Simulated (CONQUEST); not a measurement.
**PbS: geometry relaxation**

PbS (P-6m2, 4 atoms in the cell), computed with Kohn-Sham DFT of a periodic cell, PBEsol, PseudoDojo NC PBEsol, no spin polarisation (CONQUEST 1.3).

The structure derives from a Materials Project entry.

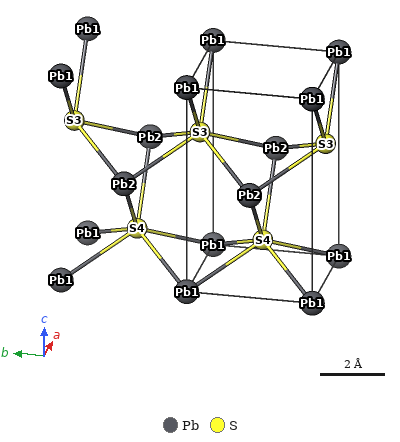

Fig. 1: The input geometry (ball-and-stick view of the cell of the calculation, repeated 1 × 2 × 1, seen at an oblique angle; atoms are numbered from 1 in the order of the input). Near neighbours in the crystal (not all of them lie inside the picture): Pb has 6 S at 3.03 Å; S has 6 Pb at 3.03 Å.

The input
```
IO.Title PbS
IO.Coordinates coords.dat
IO.FractionalAtomicCoords T
IO.Iprint 2
IO.Iprint_init 1
General.NumberOfSpecies 2
General.PseudopotentialType hamann
AtomMove.TypeOfRun cg
AtomMove.FullStress T
Grid.GridCutoff 120
DM.SolutionMethod diagon
Diag.MPMesh T
Diag.GammaCentred T
Diag.MPMeshX 5
Diag.MPMeshY 4
Diag.MPMeshZ 3
Diag.kT 0.00099223
minE.SCTolerance 1e-7
SC.MaxIters 100
IO.AtomChargeOutput T
AtomMove.NumSteps 30
AtomMove.WriteExtXYZ T
AtomMove.OutputFreq 1
AtomMove.WriteXSF F
IO.Iprint_SC 1
IO.Iprint_DM 1
AtomMove.MaxForceTol 5e-4
AtomMove.CGLineMin backtrack
IO.DumpChargeDensity T
IO.DumpESPot T
%block ChemicalSpeciesLabel
1 207.200 Pb
2 32.070 S
%endblock
```

Launch command:
```bash
OMP_NUM_THREADS=1 Conquest
```

The program's output
```
Simulation cell dimensions:     7.1586 a0 x     7.7284 a0 x    13.3860 a0

      Atomic coordinates (a0)
         Atom         X         Y         Z  Species
            1    0.0000    0.0000    0.0000        1
            2    0.0000    3.8642    6.6930        1
            3    3.5793    0.0000    8.9240        2
            4    3.5793    3.8642    2.2310        2

         Monkhorst-Pack mesh:   5 x   4 x   3 gamma-centred
        This calculation includes non-local pseudopotentials,
         with a maximum core radius of      7.54117217

    Job title: PbS
    Job to be run: CG atomic relaxation

    Ground state search:
      Support functions represented with PAO basis
      1:1 PAO to SF mapping
      Non-spin-polarised electrons
      Solving for the K matrix using diagonalisation
      Using Fermi-Dirac smearing

    Integration grid size:     36 x   40 x   72

    Integration grid spacing:  0.199 a0 x 0.193 a0 x 0.186 a0

    Number of species:  2
    --------------------------------------------------------
    |   #  mass (au)  Charge (e)  SF Rad (a0)  NSF  Label  |
    --------------------------------------------------------
    |   1    207.200      14.000        7.755   18  Pb     |
    |   2     32.070       6.000        6.363   13  S      |
    --------------------------------------------------------
          SCF tolerance:                 0.00000010
          SCF iterations:               100

    LibXC version:  6. 2. 2
    Using the GGA functional Perdew, Burke & Ernzerhof SOL
    Using the GGA functional Perdew, Burke & Ernzerhof SOL
    Minimum blocs/proc is     1620. Maximum blocs/proc is     1620
    set_atom_dens: In set_atomic_density, electrons :      40.000000000000

    Screened ion int: energy:    -123.102198565033 Ha

    cg_run: starting relaxation with backtracking line minimisation
    cg_run: Tolerance:   0.0005 Ha/a0 Maximum steps:   30
          Harris-Foulkes Energy            :      -162.642527164138357 Ha
          Harris-Foulkes Energy            :      -162.604290439537436 Ha
          Free Energy (E-TS)               :      -162.604410478908818 Ha
          Harris-Foulkes Energy            :      -162.597205689348698 Ha
          Free Energy (E-TS)               :      -162.597209017447909 Ha
          Harris-Foulkes Energy            :      -162.596979890793051 Ha
          Free Energy (E-TS)               :      -162.596984126281427 Ha
          Harris-Foulkes Energy            :      -162.596948441317409 Ha
          Free Energy (E-TS)               :      -162.596951381594266 Ha
          Harris-Foulkes Energy            :      -162.596947270110178 Ha
          Free Energy (E-TS)               :      -162.596950409404656 Ha
          Harris-Foulkes Energy            :      -162.596947230309013 Ha
          Free Energy (E-TS)               :      -162.596950341915317 Ha
          Harris-Foulkes Energy            :      -162.596946945060552 Ha
          Free Energy (E-TS)               :      -162.596950047913822 Ha
      PulayMixSC: Reached SCF tolerance of  0.46805E-07 after      8 iterations
      | Number of electrons      =        40.000050
      | GS Energy as E-(1/2)TS   =      -162.596948496487187 Ha
      | Free Energy as E-TS      =      -162.596950047913822 Ha
      |* Harris-Foulkes energy   =      -162.596946945060552 Ha
      |* DFT total energy        =      -162.596946945052650 Ha

      force: Forces on atoms (Ha/a0)
      force:  Atom   X              Y              Z
      force:     1  -0.0000000000  -0.0000000000   0.0001500314
      force:     2   0.0000000000   0.0000000000   0.0001500314
      force:     3  -0.0000000000   0.0000000000  -0.0000860544
      force:     4  -0.0000000000  -0.0000000000  -0.0000860544

      force: Maximum force :        0.00015003(Ha/a0) on atom         1 in z direction
      force: Force Residual:        0.00012230 Ha/a0
      force: Total stress:          1.76798508     0.00000000     0.00000000 GPa
                             0.00000000     1.92027910     0.00000000
                             0.00000000     0.00000000     2.12355875
      force: Average pressure:     -1.93727431 GPa

      get_E_and_F: Change in energy during last step of electronic optimisation:  0.28525E-06

    GeomOpt - Iter:    0 MaxF:   0.00015003 Ha/a0 E:    -162.59694695 Ha dE:     0.00000000 Ha

    GeomOpt converged in **** iterations
    cg_run: maximum force below threshold:      0.00015 Ha/a0

    BIBLIOGRAPHY: Please consider citing the following references in the conquest.bib file

    CONQUEST:         Bowler2002pt, Miyazaki2004, Nakata2020
    Basis:            Bowler2019
    DM:               Bowler:2006xr
    Pseudopotentials: Hamann2013, Bowler2019
    XC references from LibXC:
```

File coords.dat
```
    7.1585981443     0.0000000000     0.0000000000
    0.0000000000     7.7284085609     0.0000000000
    0.0000000000     0.0000000000    13.3859962883
4
  0.0000000000   0.0000000000   0.0000000000 1 T T T
  0.0000000000   0.5000000000   0.5000000000 1 T T T
  0.5000000000   0.0000000000   0.6666666670 2 T T T
  0.5000000000   0.5000000000   0.1666666670 2 T T T
```

Key numbers

- outcome: converged
- space group (tolerance 0.01 Å): P-6m2 (187)
- electrons treated: 40
- free energy: −4424.4884 eV
- Fermi energy: −4.461 eV
- gap on the k-point mesh: 0.33 eV
- pressure: −1.94 GPa
- final volume: 109.74 Å³
- largest force (length of the vector): 0.008 eV/Å
- hardware: 1 thread of Intel Xeon (Sapphire Rapids), 16 GiB of memory available, shared host
- wall time: 27 s
- peak memory: 0.57 GiB

Remarks

Spin–orbit coupling is left out, which matters for Pb.
